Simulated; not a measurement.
## Nudged elastic band, with input and output: Hf4S8F (charge −1) (part 1 of 2)

System: Hf4S8F (defect cell, 13 atoms in the cell, total charge −1).
Method: DFT PBE+D3(BJ), scalar-relativistic, plane waves, PAW, no spin polarisation.

The structure derives from a Materials Project entry. It belongs to a series of runs on one base structure; here: climbing-image band for the jump of F by 3.61 A.

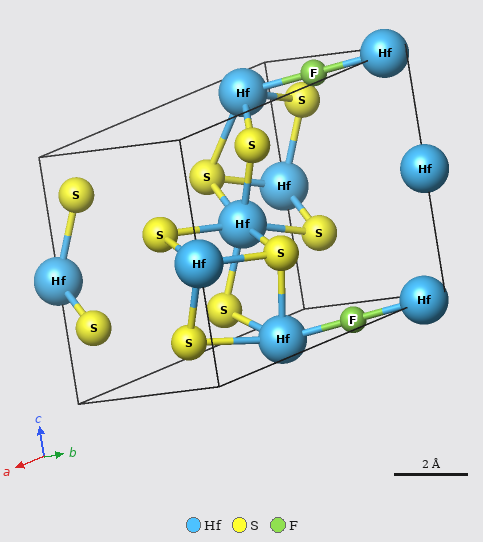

The input geometry (ball-and-stick view of the cell of the calculation, seen at an oblique angle).

**Input file**
```yaml
crystal:
  lattice:
    - [1.802931428, -3.1227688359, 5.7703877395]
    - [1.802931428, -3.1227688359, -5.7703877395]
    - [3.6058628561, 6.2455376718, 0.0]
  atoms:
    - { symbol: Hf, position: [0.4948331791, 0.4947667998, 0.5000215664] }
    - { symbol: Hf, position: [0.0052182045, 1.0052332002, 0.4999784336] }
    - { symbol: Hf, position: [0.4457593378, 0.5636685466, 0.0093840112] }
    - { symbol: Hf, position: [0.054179554, 0.9365776912, -0.0093077306] }
    - { symbol: S, position: [0.0434792189, 0.2629255663, 0.3063592682] }
    - { symbol: S, position: [0.5523165602, 0.8283179625, 0.3806498057] }
    - { symbol: S, position: [0.0120951615, 0.2388220838, 0.8353025084] }
    - { symbol: S, position: [0.5965496052, 0.8232449751, 0.8352939982] }
    - { symbol: S, position: [0.4878678575, 0.2613638314, 0.1645918211] }
    - { symbol: S, position: [0.9033418913, 0.6768146472, 0.1646376216] }
    - { symbol: S, position: [0.4565207811, 0.2371039791, 0.6936501271] }
    - { symbol: S, position: [0.9477457207, 0.6717547757, 0.619482417] }
    - { symbol: F, position: [0.2500678143, 0.7502258537, 0.0001825068] }
total_charge: -1
basis:
  ecutwfc: 420
  xc_grid: 2
kpoints:
  mp_grid: { grid: [3, 3, 3], shift: [0.0, 0.0, 0.0] }
hamiltonian:
  xc: pbe
  dispersion: d3bj
scf:
  occupations: { method: gaussian, width: 0.02 }
output:
  forces: true
neb:
  images: 5
  f_tol: 0.05
  max_iterations: 70
  order_check: false
  final_atoms:
    - { symbol: Hf, position: [0.5051668209, 0.5052332002, 0.4999784336] }
    - { symbol: Hf, position: [-0.0052182045, 0.9947667998, 0.5000215664] }
    - { symbol: Hf, position: [0.5542406622, 0.4363314534, -0.0093840112] }
    - { symbol: Hf, position: [-0.054179554, 1.0634223088, 0.0093077306] }
    - { symbol: S, position: [0.0522542793, 0.3282452243, 0.380517583] }
    - { symbol: S, position: [0.5434792189, 0.7628960209, 0.3063498729] }
    - { symbol: S, position: [0.0966581087, 0.3231853528, 0.8353623784] }
    - { symbol: S, position: [0.5121321425, 0.7386361686, 0.8354081789] }
    - { symbol: S, position: [0.4034503948, 0.1767550249, 0.1647060018] }
    - { symbol: S, position: [0.9879048385, 0.7611779162, 0.1646974916] }
    - { symbol: S, position: [0.4476834398, 0.1716820375, 0.6193501943] }
    - { symbol: S, position: [0.9565207811, 0.7370744337, 0.6936407318] }
    - { symbol: F, position: [0.7499321857, 1.2497741463, -0.0001825068] }
```

Machine: 4 threads of Arm Neoverse V2, 24 GiB of memory available, shared host.

Command:
```bash
dft run input.yaml --threads 4 --pin off --max-ram 10240MiB --backend cpu --events-out ev --progress --plain --runs-dir out
```

**Log**
```
Warning: neb: disabling space-group detection — the band's intermediate images generally break the endpoint symmetry, so no spatial operation reduces the k-mesh or symmetrises the density, except that a semilocal band can use its path's symmetry ahead of convergence; time reversal is kept, so that k and −k are solved as one point where they differ and the mesh holds both, and exact exchange and, on two spinor components, a DFT+U term hold to it where the run has them: on two components no moment then forms, and a state that bears one, which a typed moment (crystal.atoms[].spin; refused beside efield: under a hybrid functional) reaches, can lie lower, under hf by electronvolts; crystal.symmetry.detect: false (a key that needs symmetry detection or time reversal refuses this as the deck is read) with time_reversal: false beside it drops time reversal too
Engine: dft, aarch64-unknown-linux-gnu
Pseudopotentials: kind: paw
Pseudopotential: Hf, paw, valence charge 26, recommended cutoff 420 eV (normal), Hf.paw
Pseudopotential: S, paw, valence charge 6, recommended cutoff 420 eV (normal), S.paw
Pseudopotential: F, paw, valence charge 7, recommended cutoff 420 eV (normal), F.paw
Functional definition: PBE
  parameter kappa = 0.804
  parameter beta = 0.06672455060314922
  exchange = pbe_x(kappa = kappa, mu = beta*pi^2/3)
  correlation = pbe_c(beta = beta)
parallel-image band execution: 4 concurrent image workers
NEB image 0
Crystal: 13 atoms, lattice volume = 259.905 Å³
Basis set: ecut = 420 eV, 5055 PW (Γ), exchange–correlation on 96×96×100 points (8 copies of the dense FFT grid, shifted against one another)
Bands: 96, of which v1, the nominal top of the filled ones, is band 80 counted from 1 (79 counted from 0)
Symmetry: 1 space group operations
k-points: 14 of 27 (time reversal used)
Non-local potential: Hf, projectors of the file, l = 0: 3, l = 1: 2, l = 2: 2, l = 3: 3
Non-local potential: S, projectors of the file, l = 0: 2, l = 1: 2, l = 2: 2
Non-local potential: F, projectors of the file, l = 0: 2, l = 1: 2, l = 2: 1
PAW form: soft (Blöchl's): semilocal exchange-correlation on the pseudo side does not see the compensation charge
PAW one-centre angular grid: Hf, 590 points (default); XC on 64 Gauss nodes
PAW one-centre angular grid: S, 110 points (default); XC on 64 Gauss nodes
PAW one-centre angular grid: F, 110 points (default); XC on 64 Gauss nodes
Initial density: superposition of atomic densities (neutral atoms scaled as one to the charged cell's electrons: chi_scale 0, normalization atom), corrected by the library's trained network
Initial wavefunctions: pseudopotential atomic-orbital guess
Functional: x = pbe(κ = 0.804, μ = 0.2195149727645171), c = pbe(β = 0.06672455060314922)
SCF iter   1: F=—  HF=-70923.420357 eV  |F-HF|=—  |Δ(HF+E_count)|=         —  Δρ=3.12e-2  dr2=5.60e0  ethr=1.77e-3  ⟨swp⟩=6.0  Hψ=4833  notcnv=0
preconditioner: auto → Resta (q_TF=auto, 2.516 Å⁻¹)  ε∞=4.6  [insulator: Δε(μ)=1.930 eV  Ē_g=14.903 eV  σ=0.020 eV  W_gap=1.00  n_scr=70 (ndim 8)  ℏωp=28.4 eV  f_vac=0.057  D(μ)=0.00/eV (n_scr^D=0)  ε∞_Penn≈4.6]
SCF iter   2: F=—  HF=-70921.993097 eV  |F-HF|=—  |Δ(HF+E_count)|=    1.43e0  Δρ=7.35e-3  dr2=2.48e-1  ethr=1.77e-3  ⟨swp⟩=3.0  Hψ=2792  notcnv=0  defer=137
SCF iter   3: F=—  HF=-70921.851154 eV  |F-HF|=—  |Δ(HF+E_count)|=   1.42e-1  Δρ=4.32e-3  dr2=6.30e-2  ethr=1.55e-4  ⟨swp⟩=2.4  Hψ=2152  notcnv=0  defer=137
SCF iter   4: F=—  HF=-70921.837194 eV  |F-HF|=—  |Δ(HF+E_count)|=   1.40e-2  Δρ=1.86e-3  dr2=1.16e-2  ethr=3.94e-5  ⟨swp⟩=3.0  Hψ=2488  notcnv=0  defer=137
SCF iter   5: F=—  HF=-70921.844881 eV  |F-HF|=—  |Δ(HF+E_count)|=   7.69e-3  Δρ=7.96e-4  dr2=1.22e-3  ethr=7.24e-6  ⟨swp⟩=2.0  Hψ=2414  notcnv=0  defer=137
SCF iter   6: F=—  HF=-70921.844689 eV  |F-HF|=—  |Δ(HF+E_count)|=   1.92e-4  Δρ=7.42e-4  dr2=9.77e-4  ethr=7.64e-7  ⟨swp⟩=2.9  Hψ=2382  notcnv=0  defer=137
SCF iter   7: F=—  HF=-70921.844471 eV  |F-HF|=—  |Δ(HF+E_count)|=   2.18e-4  Δρ=9.84e-5  dr2=4.24e-5  ethr=6.11e-7  ⟨swp⟩=2.4  Hψ=2399  notcnv=0  defer=133
SCF iter   8: F=—  HF=-70921.844304 eV  |F-HF|=—  |Δ(HF+E_count)|=   1.68e-4  Δρ=3.63e-5  dr2=8.42e-6  ethr=2.65e-8  ⟨swp⟩=2.0  Hψ=2399  notcnv=0  defer=133
SCF iter   9: F=—  HF=-70921.844308 eV  |F-HF|=—  |Δ(HF+E_count)|=   4.41e-6  Δρ=1.97e-5  dr2=1.23e-6  ethr=5.26e-9  ⟨swp⟩=2.0  Hψ=2303  notcnv=0  defer=133
SCF iter  10: F=—  HF=-70921.844308 eV  |F-HF|=—  |Δ(HF+E_count)|=   2.95e-7  Δρ=5.96e-6  dr2=1.16e-7  ethr=7.69e-10  ⟨swp⟩=2.0  Hψ=2331  notcnv=0  defer=133
SCF iter  11: F=-70921.844308 eV  HF=-70921.844308 eV  |F-HF|=5.53e-8  |Δ(HF+E_count)|=   2.36e-7  Δρ=2.96e-6  dr2=2.83e-8  ethr=6.25e-11  ⟨swp⟩=4.0  Hψ=4498  notcnv=0
SCF 1 converged in 11 iterations: F = -70921.844308 eV  dr2 = 2.83e-8
  greatest PAW one-centre occupation: 0.999 electrons in one spin orbital (limit 2), on the Hf atom at site 1 (counted from 0), in its partial waves of l = 0
NSCF: frozen V_eff on 14 k-points
NEB image 6
SCF iter   1: F=—  HF=-70923.420130 eV  |F-HF|=—  |Δ(HF+E_count)|=         —  Δρ=3.12e-2  dr2=5.60e0  ethr=1.77e-3  ⟨swp⟩=6.0  Hψ=4834  notcnv=0
SCF iter   2: F=—  HF=-70921.993874 eV  |F-HF|=—  |Δ(HF+E_count)|=    1.43e0  Δρ=7.33e-3  dr2=2.47e-1  ethr=1.77e-3  ⟨swp⟩=3.0  Hψ=2792  notcnv=0  defer=137
SCF iter   3: F=—  HF=-70921.851403 eV  |F-HF|=—  |Δ(HF+E_count)|=   1.42e-1  Δρ=4.34e-3  dr2=6.36e-2  ethr=1.54e-4  ⟨swp⟩=2.4  Hψ=2152  notcnv=0  defer=137
SCF iter   4: F=—  HF=-70921.837195 eV  |F-HF|=—  |Δ(HF+E_count)|=   1.42e-2  Δρ=1.87e-3  dr2=1.17e-2  ethr=3.97e-5  ⟨swp⟩=3.0  Hψ=2488  notcnv=0  defer=137
SCF iter   5: F=—  HF=-70921.844888 eV  |F-HF|=—  |Δ(HF+E_count)|=   7.69e-3  Δρ=8.01e-4  dr2=1.23e-3  ethr=7.29e-6  ⟨swp⟩=2.0  Hψ=2414  notcnv=0  defer=137
SCF iter   6: F=—  HF=-70921.844705 eV  |F-HF|=—  |Δ(HF+E_count)|=   1.84e-4  Δρ=7.51e-4  dr2=9.96e-4  ethr=7.69e-7  ⟨swp⟩=2.9  Hψ=2384  notcnv=0  defer=137
SCF iter   7: F=—  HF=-70921.844472 eV  |F-HF|=—  |Δ(HF+E_count)|=   2.33e-4  Δρ=9.91e-5  dr2=4.25e-5  ethr=6.23e-7  ⟨swp⟩=2.4  Hψ=2399  notcnv=0  defer=133
SCF iter   8: F=—  HF=-70921.844303 eV  |F-HF|=—  |Δ(HF+E_count)|=   1.69e-4  Δρ=3.48e-5  dr2=7.99e-6  ethr=2.65e-8  ⟨swp⟩=2.0  Hψ=2399  notcnv=0  defer=133
SCF iter   9: F=—  HF=-70921.844308 eV  |F-HF|=—  |Δ(HF+E_count)|=   4.67e-6  Δρ=1.64e-5  dr2=9.95e-7  ethr=4.99e-9  ⟨swp⟩=2.0  Hψ=2089  notcnv=0  defer=133
SCF iter  10: F=—  HF=-70921.844308 eV  |F-HF|=—  |Δ(HF+E_count)|=   1.60e-7  Δρ=5.77e-6  dr2=1.09e-7  ethr=6.22e-10  ⟨swp⟩=2.0  Hψ=2331  notcnv=0  defer=133
SCF iter  11: F=-70921.844308 eV  HF=-70921.844308 eV  |F-HF|=5.86e-8  |Δ(HF+E_count)|=   1.82e-7  Δρ=2.99e-6  dr2=2.89e-8  ethr=6.25e-11  ⟨swp⟩=4.0  Hψ=4496  notcnv=0
SCF 2 converged in 11 iterations: F = -70921.844308 eV  dr2 = 2.89e-8
[... from here on the iterations of each SCF are left out, up to the last one ...]
NSCF: frozen V_eff on 14 k-points
NEB end point (image 0): max|allowed force component| = 7.353e-3 eV/Å (the criterion of neb.relax_end_points is 1.000e-2)
NEB end point (image 6): max|allowed force component| = 7.354e-3 eV/Å (the criterion of neb.relax_end_points is 1.000e-2)
NEB image 1
preconditioner: auto → Resta (q_TF=auto, 2.516 Å⁻¹)  ε∞=4.7  [insulator: Δε(μ)=1.888 eV  Ē_g=14.834 eV  σ=0.020 eV  W_gap=1.00  n_scr=70 (ndim 8)  ℏωp=28.4 eV  f_vac=0.062  D(μ)=0.00/eV (n_scr^D=0)  ε∞_Penn≈4.7]
SCF 3 converged in 11 iterations: F = -70920.713686 eV  dr2 = 2.68e-8
NEB image 2
preconditioner: auto → Resta (q_TF=auto, 2.516 Å⁻¹)  ε∞=6.2  [insulator: Δε(μ)=0.813 eV  Ē_g=11.396 eV  σ=0.020 eV  W_gap=1.00  n_scr=70 (ndim 8)  ℏωp=26.1 eV  f_vac=0.066  D(μ)=0.00/eV (n_scr^D=0)  ε∞_Penn≈6.2]
SCF 4 converged in 12 iterations: F = -70918.806965 eV  dr2 = 1.23e-8
NEB image 3
preconditioner: auto → Resta (q_TF=auto, 2.516 Å⁻¹)  ε∞=6.2  [insulator: Δε(μ)=0.165 eV  Ē_g=11.459 eV  σ=0.020 eV  W_gap=1.00  n_scr=70 (ndim 8)  ℏωp=26.1 eV  f_vac=0.070  D(μ)=0.00/eV (n_scr^D=0)  ε∞_Penn≈6.2]
preconditioner: auto → LDOS  [metal: Δε(μ)=0.014 eV  Ē_g=11.846 eV  σ=0.020 eV  W_gap=0.35  n_scr=70 (ndim 8)  ℏωp=26.1 eV  f_vac=0.073  D(μ)=6.11/eV (n_scr^D=44)  β→1.0]
SCF 5 converged in 10 iterations: F = -70918.329517 eV  dr2 = 1.27e-8
NEB image 4
SCF 6 converged in 12 iterations: F = -70918.806965 eV  dr2 = 1.21e-8
NEB image 5
SCF 7 converged in 11 iterations: F = -70920.713686 eV  dr2 = 2.67e-8
NEB iter   1: max|band force component| = 1.868e0 eV/Å  barrier→ = 3.5148 eV  barrier← = 3.5148 eV  Δτ_max = 0.1921 Å  (78 SCF iters)
NEB image 1
Initial density: handed on by an earlier stage of this run
Initial wavefunctions: those handed on with the density
preconditioner: auto → Resta (q_TF=auto, 2.516 Å⁻¹)  ε∞=5.9  [insulator: Δε(μ)=1.248 eV  Ē_g=11.740 eV  σ=0.020 eV  W_gap=1.00  n_scr=70 (ndim 8)  ℏωp=26.1 eV  f_vac=0.035  D(μ)=0.00/eV (n_scr^D=0)  ε∞_Penn≈5.9]
SCF 8 converged in 9 iterations: F = -70920.995859 eV  dr2 = 4.13e-8
NEB image 2
preconditioner: auto → Resta (q_TF=auto, 2.516 Å⁻¹)  ε∞=5.9  [insulator: Δε(μ)=0.503 eV  Ē_g=11.728 eV  σ=0.020 eV  W_gap=1.00  n_scr=70 (ndim 8)  ℏωp=26.1 eV  f_vac=0.028  D(μ)=0.00/eV (n_scr^D=0)  ε∞_Penn≈5.9]
SCF 9 converged in 10 iterations: F = -70919.384265 eV  dr2 = 1.84e-8
NEB image 3
preconditioner: auto → LDOS  [insulator: Δε(μ)=0.120 eV  Ē_g=11.787 eV  σ=0.020 eV  W_gap=0.50  n_scr=70 (ndim 8)  ℏωp=26.1 eV  f_vac=0.030  D(μ)=4.18/eV (n_scr^D=16)  ε∞_Penn≈5.9  β→1.0]
SCF 10 converged in 9 iterations: F = -70918.775210 eV  dr2 = 2.77e-8
NEB image 4
SCF 11 converged in 10 iterations: F = -70919.384265 eV  dr2 = 1.84e-8
NEB image 5
SCF 12 converged in 9 iterations: F = -70920.995859 eV  dr2 = 4.13e-8
NEB iter   2: max|band force component| = 8.882e-1 eV/Å  barrier→ = 3.0691 eV  barrier← = 3.0691 eV  Δτ_max = 0.0545 Å  (47 SCF iters)
[... from here on the SCF iterations and repeated set-up lines of each step are left out, up to the last step ...]
NEB image 1
SCF 13 converged in 8 iterations: F = -70921.027188 eV  dr2 = 3.55e-8
NEB image 2
SCF 14 converged in 8 iterations: F = -70919.510400 eV  dr2 = 6.81e-8
NEB image 3
SCF 15 converged in 8 iterations: F = -70918.910025 eV  dr2 = 1.35e-8
NEB image 4
SCF 16 converged in 8 iterations: F = -70919.510400 eV  dr2 = 6.81e-8
NEB image 5
SCF 17 converged in 8 iterations: F = -70921.027188 eV  dr2 = 3.55e-8
NEB iter   3: max|band force component| = 4.200e-1 eV/Å  barrier→ = 2.9343 eV  barrier← = 2.9343 eV  CI = image 3  Δτ_max = 0.0208 Å  (40 SCF iters)
NEB image 1
SCF 18 converged in 6 iterations: F = -70921.015742 eV  dr2 = 7.08e-8
NEB image 2
SCF 19 converged in 8 iterations: F = -70919.526315 eV  dr2 = 1.42e-8
NEB image 3
SCF 20 converged in 7 iterations: F = -70918.921936 eV  dr2 = 3.68e-8
NEB image 4
SCF 21 converged in 8 iterations: F = -70919.526315 eV  dr2 = 1.42e-8
NEB image 5
SCF 22 converged in 6 iterations: F = -70921.015742 eV  dr2 = 7.07e-8
NEB iter   4: max|band force component| = 1.254e-1 eV/Å  barrier→ = 2.9224 eV  barrier← = 2.9224 eV  CI = image 3  Δτ_max = 0.0101 Å  (35 SCF iters)
NEB image 1
SCF 23 converged in 6 iterations: F = -70921.012240 eV  dr2 = 4.96e-8
NEB image 2
SCF 24 converged in 7 iterations: F = -70919.531108 eV  dr2 = 2.56e-8
NEB image 3
SCF 25 converged in 6 iterations: F = -70918.922523 eV  dr2 = 8.36e-9
NEB image 4
SCF 26 converged in 7 iterations: F = -70919.531108 eV  dr2 = 2.56e-8
NEB image 5
SCF 27 converged in 6 iterations: F = -70921.012240 eV  dr2 = 4.96e-8
NEB iter   5: max|band force component| = 5.709e-2 eV/Å  barrier→ = 2.9218 eV  barrier← = 2.9218 eV  CI = image 3  Δτ_max = 0.0058 Å  (32 SCF iters)
NEB image 1
preconditioner: auto → Resta (q_TF=auto, 2.516 Å⁻¹)  ε∞=5.9  [insulator: Δε(μ)=1.324 eV  Ē_g=11.762 eV  σ=0.020 eV  W_gap=1.00  n_scr=70 (ndim 8)  ℏωp=26.1 eV  f_vac=0.044  D(μ)=0.00/eV (n_scr^D=0)  ε∞_Penn≈5.9]
SCF 28 converged in 6 iterations: F = -70921.010061 eV  dr2 = 2.90e-8
NEB image 2
preconditioner: auto → Resta (q_TF=auto, 2.516 Å⁻¹)  ε∞=5.9  [insulator: Δε(μ)=0.555 eV  Ē_g=11.733 eV  σ=0.020 eV  W_gap=1.00  n_scr=70 (ndim 8)  ℏωp=26.1 eV  f_vac=0.039  D(μ)=0.00/eV (n_scr^D=0)  ε∞_Penn≈5.9]
SCF 29 converged in 6 iterations: F = -70919.533343 eV  dr2 = 5.29e-8
NEB image 3
preconditioner: auto → LDOS  [insulator: Δε(μ)=0.199 eV  Ē_g=11.788 eV  σ=0.020 eV  W_gap=0.50  n_scr=70 (ndim 8)  ℏωp=26.1 eV  f_vac=0.042  D(μ)=4.18/eV (n_scr^D=16)  ε∞_Penn≈5.9  β→1.0]
SCF 30 converged in 3 iterations: F = -70918.922530 eV  dr2 = 4.25e-8
NEB image 4
SCF 31 converged in 6 iterations: F = -70919.533343 eV  dr2 = 5.32e-8
NEB image 5
iter 1 solved again at ethr=2.23e-7 eV; its pass at ethr=3.10e-3 eV (dr2=3.56e-4 eV) is discarded
SCF iter   1: F=—  HF=-70921.010358 eV  |F-HF|=—  |Δ(HF+E_count)|=         —  Δρ=5.06e-4  dr2=3.60e-4  ethr=2.23e-7  ⟨swp⟩=3.1  Hψ=4369  notcnv=0
SCF iter   2: F=—  HF=-70921.010271 eV  |F-HF|=—  |Δ(HF+E_count)|=   8.64e-5  Δρ=2.59e-4  dr2=9.11e-5  ethr=2.23e-7  ⟨swp⟩=2.0  Hψ=1691  notcnv=0
SCF iter   3: F=—  HF=-70921.010065 eV  |F-HF|=—  |Δ(HF+E_count)|=   2.07e-4  Δρ=9.38e-5  dr2=1.70e-5  ethr=5.69e-8  ⟨swp⟩=2.0  Hψ=2240  notcnv=0
SCF iter   4: F=—  HF=-70921.010061 eV  |F-HF|=—  |Δ(HF+E_count)|=   3.43e-6  Δρ=2.24e-5  dr2=1.23e-6  ethr=1.06e-8  ⟨swp⟩=2.0  Hψ=2240  notcnv=0
SCF iter   5: F=—  HF=-70921.010061 eV  |F-HF|=—  |Δ(HF+E_count)|=   4.45e-8  Δρ=5.47e-6  dr2=1.53e-7  ethr=7.71e-10  ⟨swp⟩=2.0  Hψ=2240  notcnv=0
SCF iter   6: F=-70921.010061 eV  HF=-70921.010061 eV  |F-HF|=4.25e-8  |Δ(HF+E_count)|=   3.55e-8  Δρ=2.48e-6  dr2=2.90e-8  ethr=6.25e-11  ⟨swp⟩=4.1  Hψ=4705  notcnv=0
SCF 32 converged in 6 iterations: F = -70921.010061 eV  dr2 = 2.90e-8
NEB image 1
NSCF: frozen V_eff on 14 k-points
NEB image 2
NSCF: frozen V_eff on 14 k-points
NEB image 4
NSCF: frozen V_eff on 14 k-points
NEB image 5
NSCF: frozen V_eff on 14 k-points
NEB image 3
NSCF: frozen V_eff on 14 k-points
the band table was solved once a step of the walk had ended and its energy, with any forces and stress, was formed, with the checks that follow a solve (5242 applications of the Hamiltonian). They found nothing against the state; the energy, forces and stress were not computed again (output.eigenvalues in the input reference)
NEB iter   6: max|band force component| = 2.463e-2 eV/Å  barrier→ = 2.9218 eV  barrier← = 2.9218 eV  CI = image 3  Δτ_max = 0.0000 Å  (27 SCF iters)
```

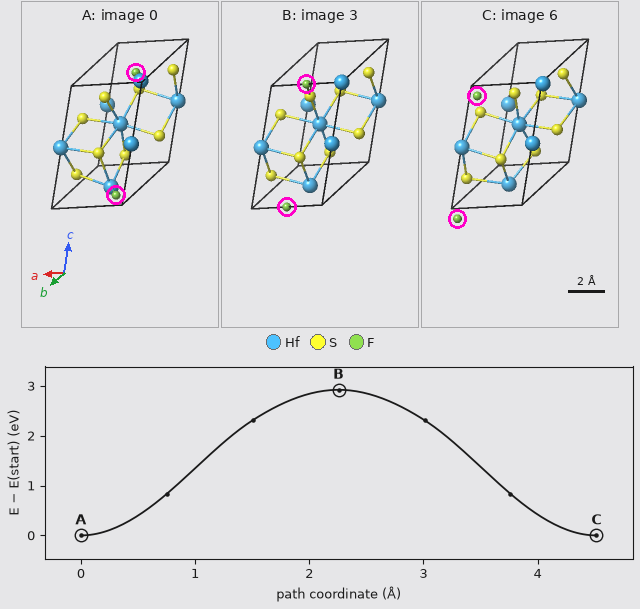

Images of the last band (counted from 0; ball-and-stick, reduced simulation cell, seen at an oblique angle), with the moving atom and its periodic copies ringed, above the energy along the path; the line is a cubic interpolation that uses the forces. The highest image is number 3, 2.922 eV above the start and 2.922 eV above the end (the climbing image); start and end have the same energy. The path is 4.52 Å long, and F13 moves most (3.61 Å). The band converged in 6 iterations.

```
SCF converged after 3 iterations
Free energy (F): -70918.922530 eV
Harris-Foulkes:  -70918.922530 eV  (|F-HF|=3.14e-8)
Internal energy: -70918.921694 eV  (E = F + TS)
E sigma→0 (E₀):  -70918.922112 eV
Entropy (-TS):   -0.000836 eV (-0.064 meV/atom)
Fermi energy:    11.054506 eV
--- Per-component energies (eV) ---
  E_band       = -687.240553
  E_kinetic    = 2779.275185
  E_local      = -31935.737922  (includes V_loc(G=0)·N_el)
  E_nonlocal   = -4671.194834
  E_hartree    = 14719.909099
  E_xc         = -2072.160962
  E_vxc        = -1886.658656  (∫ρ·V_xc dr)
  E_paw        = -32713.812008  (= ΣΔE_a)
  E_vpaw       = 5587.262418  (= ΣTr[D̂ρ^β])
  E_aug_tail   = 0.002045  (compensation charges beyond the density's cutoff)
  E_ewald      = -17020.947881
  E_disp       = -4.254416  (pairwise vdW)
  E_smearing   = -0.000836  (= −TS)
  E_closure    = 0.000000  (closes the sum)
  E_deformation_potential = -16.855303  (in the stress; not in F)
  Σ components = -70918.922530   (vs F -70918.922530, Δ=0.00e0)
```

The PBE+D3(BJ) path search behind this (13 atoms in its input) took 7 min (wall time) on 4 threads of Arm Neoverse V2. The machine was shared, so the time is rough. The program was a development build.
